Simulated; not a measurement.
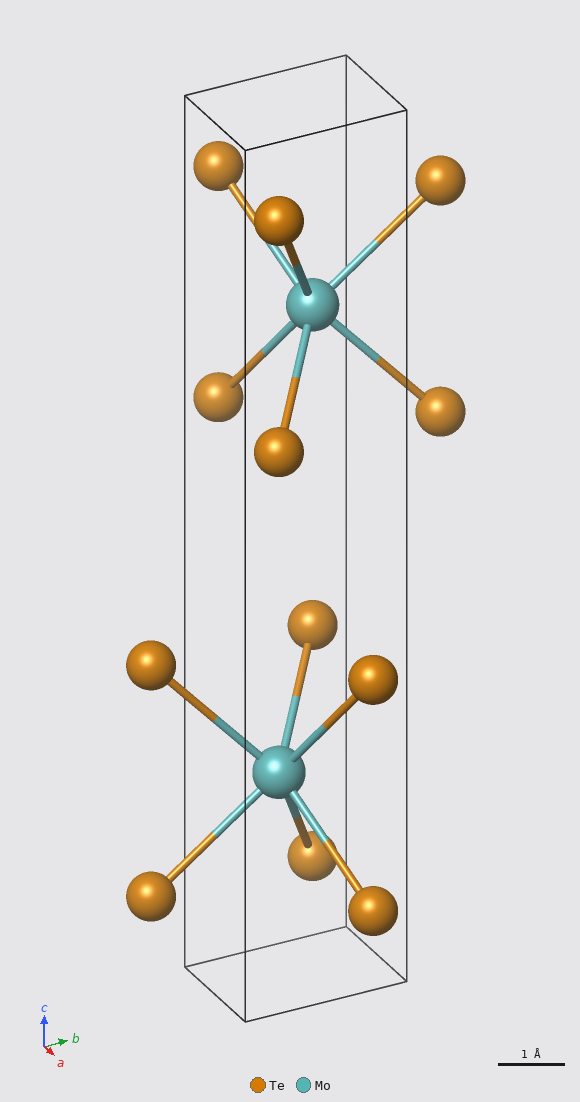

Ball-and-stick drawing of the structure, looking slightly off an axis. The conventional unit cell is drawn as a box. A few atoms beyond the faces are included.

The bonds drawn are Mo–Te up to 3.42 Å (cut-off distances).

The composition is Te₂Mo.

> Name the structure type.

2H molybdenite (MoS₂) type.

> Describe the environment of the Mo atoms.

Each Mo has six Te in a trigonal prismatic arrangement at about 2.7 Å.

> Describe the connectivity.

The contacts within bonding distance build Te2Mo layers parallel to (001).

Provenance: a structure listed in the Materials Project. Earlier steps of the study may have refined or changed the cell and positions. It went into a calculation with the program.

A run of the PBE+D3(BJ) single point behind this (42 atoms in its input) took 14 s (wall time) on 4 threads of Intel Xeon 6975P-C (Granite Rapids), with a peak memory of 6.3 GiB. The host was shared, so the time is rough. The program was a development build.
